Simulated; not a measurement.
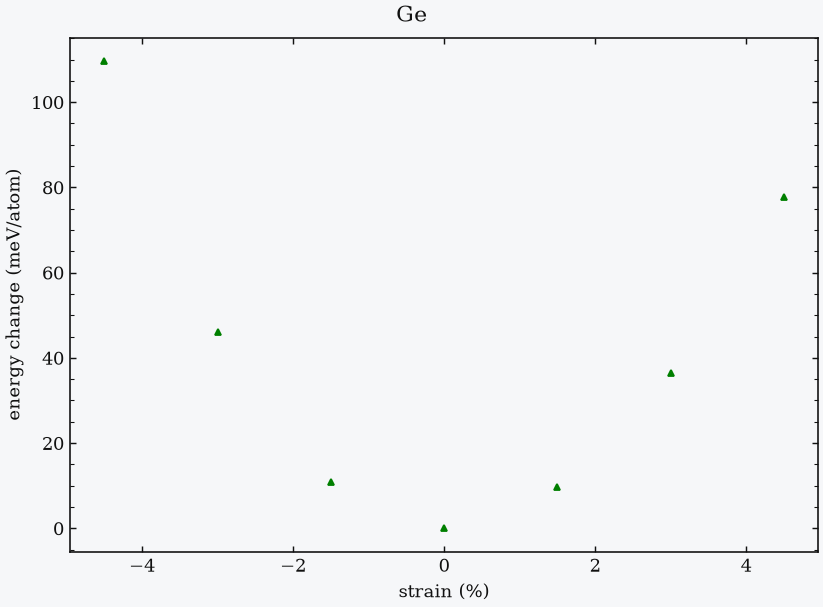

The figure shows the energy change against strain for Ge, space group P6_3/mmc (No. 194).

The given structure:
```yaml
crystal:
  lattice:
    - [3.99565, 0.00000, 0.00000]
    - [-1.99782, 3.46033, 0.00000]
    - [0.00000, 0.00000, 6.60271]
  atoms:
    - { symbol: Ge, position: [0.66667, 0.33333, 0.06298] }
    - { symbol: Ge, position: [0.33333, 0.66667, 0.56298] }
    - { symbol: Ge, position: [0.66667, 0.33333, 0.43702] }
    - { symbol: Ge, position: [0.33333, 0.66667, 0.93702] }
```

How it was computed, with an electronic-structure code: energy, stress and cell of a relaxed crystal along a series of strains, atoms and what the cell freedom names relaxed within the symmetry; stress is positive in compression; plane waves with PAW datasets, Γ-centred k mesh; energies extrapolated to zero smearing. Level: r2SCAN, no spin polarisation.

- wave cutoff: 500 eV
- k mesh: 12×12×6
- occupations: Gaussian
- smearing width: 0.01 eV
- strain kind: isotropic
- cell freedom: cell held, all vectors scaled

From this curve and the settings, what does the calculation give for the stress zz, volume change and stress xx at the same points?

The stress zz falls from 13.90 GPa at strain −4.5 % to −6.95 GPa at 4.5 %, and changes sign near 0.0 %. The volume change rises from −12.90 % at strain −4.5 % to 14.12 % at 4.5 %. The stress xx falls from 13.45 GPa at strain −4.5 % to −6.74 GPa at 4.5 %, and changes sign near 0.0 %.

| strain (%) | stress zz (GPa) | volume change (%) | stress xx (GPa) |
| --- | --- | --- | --- |
| −4.5 | 13.90 | −12.90 | 13.45 |
| −3.0 | 8.23 | −8.73 | 7.99 |
| −1.5 | 3.65 | −4.43 | 3.56 |
| 0.0 | 0.00 | 0.00 | −0.01 |
| 1.5 | −2.88 | 4.57 | −2.79 |
| 3.0 | −5.15 | 9.27 | −5.04 |
| 4.5 | −6.95 | 14.12 | −6.74 |

Caveats: a crossing between the sampled k points may be missed; the gap is small or closes, and spin-orbit coupling could change it; narrow smearing for a metal.

Wall times with 4 atoms in the input: r2SCAN single point, 46 s; r2SCAN relaxation (6 runs), 95 s to 2 min each. They ran on one thread of Intel Xeon at 2.5 GHz (Skylake/Cascade Lake). Launch command: `dft run input.yaml --threads 1 --pin off --max-ram 2560MiB --backend cpu --events-out ev --progress --plain --runs-dir out`. The times give a sense of scale, and aren't a controlled comparison. The hosts were shared with other jobs. The program was a development build.
